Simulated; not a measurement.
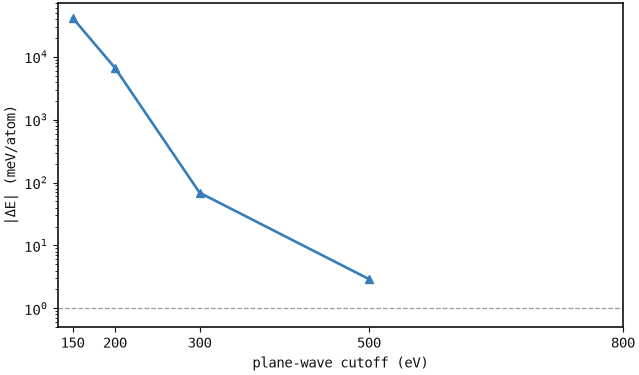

One cell, run at 5 values of the plane-wave cutoff (density cutoff scaled with it).
System: SrCd (Pm-3m, 2 atoms in the cell).
Method: DFT, r2SCAN, PAW with the program's default frozen-core files, scalar-relativistic; 9×9×9 k-mesh, Fermi–Dirac smearing of 0.05 eV.
ΔE is the free energy less its value at the largest setting, 800 eV.
Dashed lines or grey bands mark the tolerance: 1 meV/atom.

> What is enough for the free energy to 1 meV/atom?

The free energy at the last setting but one, 500 eV, is still more than 1 meV/atom from the largest setting's value, so the scan doesn't show it converged. It is off by 41000 meV/atom at 150 eV, 69 meV/atom at 300 eV and 2.9 meV/atom at 500 eV (always above it). The smaller bases give higher energies, which fall towards the limit as the basis grows.

Timing: 5 timed runs behind this (inputs of 2 atoms) needed 4.8 to 17 s of wall time each (median 6.8 s), on one thread of Intel Xeon Platinum 8488C (Sapphire Rapids). The hosts were shared, and the program was a development build.
